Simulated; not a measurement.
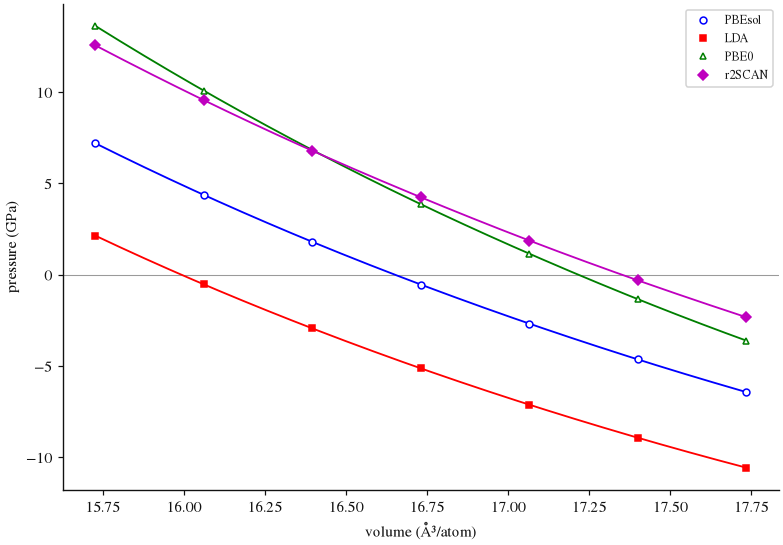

The plot gives the computed pressure against volume, with one curve for each functional, for Ti (space group Fm-3m).

Calculation: plane-wave DFT, no spin polarisation; energies at scaled volumes of the given cell, shape and fractions fixed, counted from the fit's minimum, third-order Birch-Murnaghan fit. All runs: no spin polarisation.

occupations Fermi–Dirac; smearing width 0.05 eV; potentials built-in PAW.

Settings that differ: PBEsol: density cutoff 1680 eV, wave cutoff 420 eV, k mesh 11×11×11; LDA: density cutoff 1680 eV, wave cutoff 420 eV, k mesh 11×11×11; PBE0: density cutoff 1680 eV, wave cutoff 420 eV, k mesh 6×6×6; r2SCAN: density cutoff 2000 eV, wave cutoff 500 eV, k mesh 11×11×11.

Tabulate the plotted points.

PBEsol:
```json
{"volume (Å³/atom)": "15.73", "pressure (GPa)": "7.20"}
{"volume (Å³/atom)": "16.06", "pressure (GPa)": "4.37"}
{"volume (Å³/atom)": "16.40", "pressure (GPa)": "1.80"}
{"volume (Å³/atom)": "16.73", "pressure (GPa)": "-0.54"}
{"volume (Å³/atom)": "17.07", "pressure (GPa)": "-2.68"}
{"volume (Å³/atom)": "17.40", "pressure (GPa)": "-4.64"}
{"volume (Å³/atom)": "17.73", "pressure (GPa)": "-6.43"}
```

LDA:
```json
{"volume (Å³/atom)": "15.73", "pressure (GPa)": "2.14"}
{"volume (Å³/atom)": "16.06", "pressure (GPa)": "-0.53"}
{"volume (Å³/atom)": "16.40", "pressure (GPa)": "-2.94"}
{"volume (Å³/atom)": "16.73", "pressure (GPa)": "-5.13"}
{"volume (Å³/atom)": "17.07", "pressure (GPa)": "-7.12"}
{"volume (Å³/atom)": "17.40", "pressure (GPa)": "-8.93"}
{"volume (Å³/atom)": "17.73", "pressure (GPa)": "-10.57"}
```

PBE0:
```json
{"volume (Å³/atom)": "15.73", "pressure (GPa)": "13.63"}
{"volume (Å³/atom)": "16.06", "pressure (GPa)": "10.08"}
{"volume (Å³/atom)": "16.40", "pressure (GPa)": "6.83"}
{"volume (Å³/atom)": "16.73", "pressure (GPa)": "3.86"}
{"volume (Å³/atom)": "17.07", "pressure (GPa)": "1.15"}
{"volume (Å³/atom)": "17.40", "pressure (GPa)": "-1.34"}
{"volume (Å³/atom)": "17.73", "pressure (GPa)": "-3.61"}
```

r2SCAN:
```json
{"volume (Å³/atom)": "15.73", "pressure (GPa)": "12.56"}
{"volume (Å³/atom)": "16.06", "pressure (GPa)": "9.56"}
{"volume (Å³/atom)": "16.40", "pressure (GPa)": "6.79"}
{"volume (Å³/atom)": "16.73", "pressure (GPa)": "4.24"}
{"volume (Å³/atom)": "17.07", "pressure (GPa)": "1.87"}
{"volume (Å³/atom)": "17.40", "pressure (GPa)": "-0.31"}
{"volume (Å³/atom)": "17.73", "pressure (GPa)": "-2.33"}
```

Keep in mind: coarse k mesh (PBE0).

Run times: 32 timed runs behind this took 0.59 to 77 s of wall time each (median 1.3 s), on 2 threads of AMD EPYC 7R43 (Zen 3). Of these: LDA single point (7 runs), 0.59 to 0.86 s each; PBEsol single point (7 runs), 0.7 to 1.1 s each; LDA equation of state, 4.6 s; PBEsol equation of state, 6 s; PBE0 single point (7 runs), 10 to 13 s each; PBE0 equation of state, 77 s. The times give a sense of scale, and aren't a controlled comparison. The hosts were shared with other jobs. The program was a development build.
